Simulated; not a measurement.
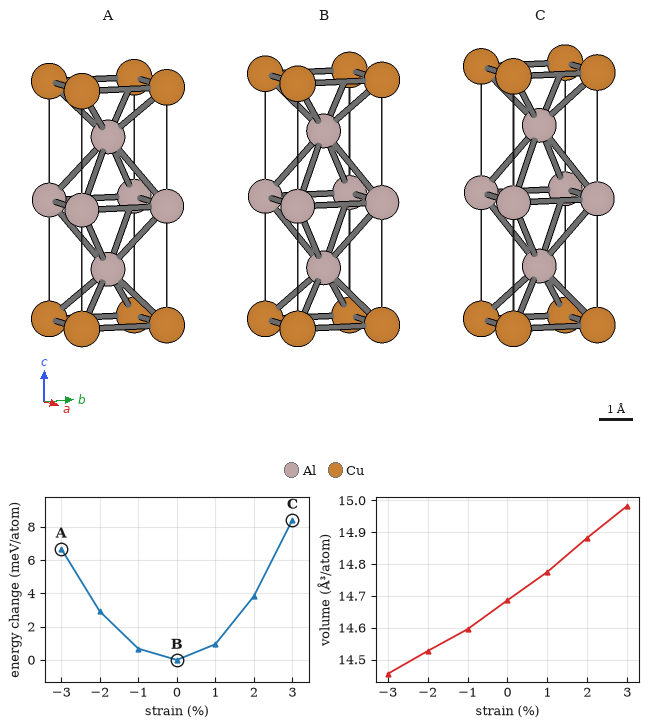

Members of a series of calculations on crystalline Al3Cu (set up in P4/mmm), marked on the first curve. A ball-and-stick model of the cell of the calculation, seen slightly off an axis.

These are results of DFT PBEsol, scalar-relativistic, plane waves, PAW, not measurements. (plane-wave cutoff 420 eV; k-point mesh 18 × 18 × 8; occupations gaussian; smearing width 0.1 eV; no spin polarisation)

Which kind of strain is it, and how does the structure respond?

Uniaxial strain along c; a, b and atoms relaxed. A (strain −3.0 %): energy change 6.7 meV/atom, volume 14.45 Å³ per atom. B (strain 0.0 %): energy change 0.0 meV/atom, volume 14.69 Å³ per atom. C (strain 3.0 %): energy change 8.4 meV/atom, volume 14.98 Å³ per atom. The rest compares A with C. The drawn cell changes as follows: a = b 2.800 → 2.766 Å (−1.2 %), c 7.375 → 7.831 Å (+6.2 %); the volume changes by +3.7 %. Near-neighbour distances before and after: Al–Al 2.852 → 2.930 Å, Al–Cu 2.568 → 2.614 Å, Al–Al 2.800 → 2.766 Å.

Wall times with 4 atoms in the input, where recorded: PBEsol single point, 13 s; PBEsol cell relaxation (6 runs), 41 to 62 s each. They ran on one thread of Arm Neoverse V2. The times give a sense of scale, and aren't a controlled comparison. The hosts were shared with other jobs. The program was a development build.
